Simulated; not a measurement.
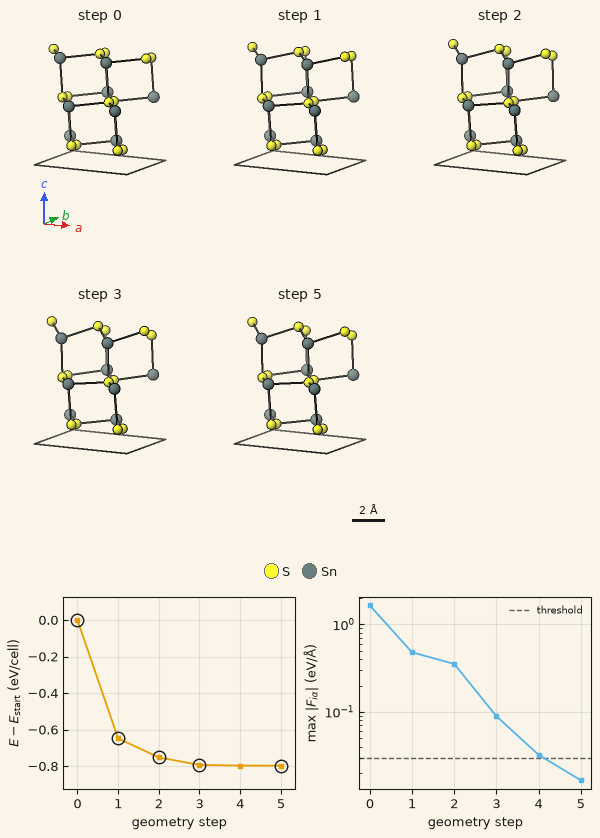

Frames of a constrained relaxation of a slab of composition SnS2 (cut from the P-3m1 phase), marked on the history of the run. Style: ball-and-stick. Shown: the cell of the calculation, outlined in the plane, without the vacuum (origin shifted), slightly off an axis.

Case: clean slab, lower half held. The slab is the (1 0 1) face of SnS2. 8 atoms are held fixed.

The calculation used DFT PBE+D3(BJ), scalar-relativistic, plane waves, PAW. Settings: plane-wave cutoff 420 eV; k-point mesh 4 × 4 × 1; occupations gaussian; smearing width 0.05 eV; no spin polarisation; dipole correction; atoms relaxed in a fixed cell; force threshold 0.03 eV/Å; at most 70 steps.

Question: What happens along the run?

Answer: The largest moves, 0.43 Å, are those of S atoms. Largest moves by element: S 0.43 Å, Sn 0.23 Å. The lattice vectors keep their values. Some distances before and after: S–Sn 2.583 → 2.472 Å, S–Sn 2.583 → 2.670 Å, S–Sn 2.583 → 2.518 Å, S–Sn 2.583 → 2.648 Å. Bond angles that change, for instance: S–Sn–S 180.0° → 161.2°, S–Sn–S 90.5° → 106.4°, S–Sn–S 180.0° → 174.3°. Over 5 geometry steps the energy falls by 0.797 eV per cell of the calculation. Largest force component left free by the constraints: 1.6 eV/Å at the start, 0.017 eV/Å at the end. From step 0 to 1: S atoms move most (0.19 Å), energy −0.648 eV per cell of the calculation. From step 1 to 2: S atoms move most (0.20 Å), energy −0.104 eV per cell of the calculation. From step 2 to 3: S atoms move most (0.19 Å), energy −41.4 meV per cell of the calculation. From step 3 to 5: S atoms move most (0.07 Å), energy −3.9 meV per cell of the calculation.

```tsv
step	E − E(0), meV/atom	largest force component, eV/Å
0	0.00	1.6447
1	-35.99	0.4797
2	-41.76	0.3531
3	-44.06	0.0893
4	-44.25	0.0323
5	-44.28	0.0165
```

A run of the PBE+D3(BJ) relaxation behind this (18 atoms in its input) took 2.6 min of wall time on 4 threads of Intel Xeon Platinum 8259CL (Skylake/Cascade Lake), with a peak memory of 2.7 GiB. Launch command: `dft run input.yaml --threads 4 --pin off --max-ram 10240MiB --backend cpu --events-out ev --progress --plain --runs-dir out`. The host was shared, and the program was a development build.
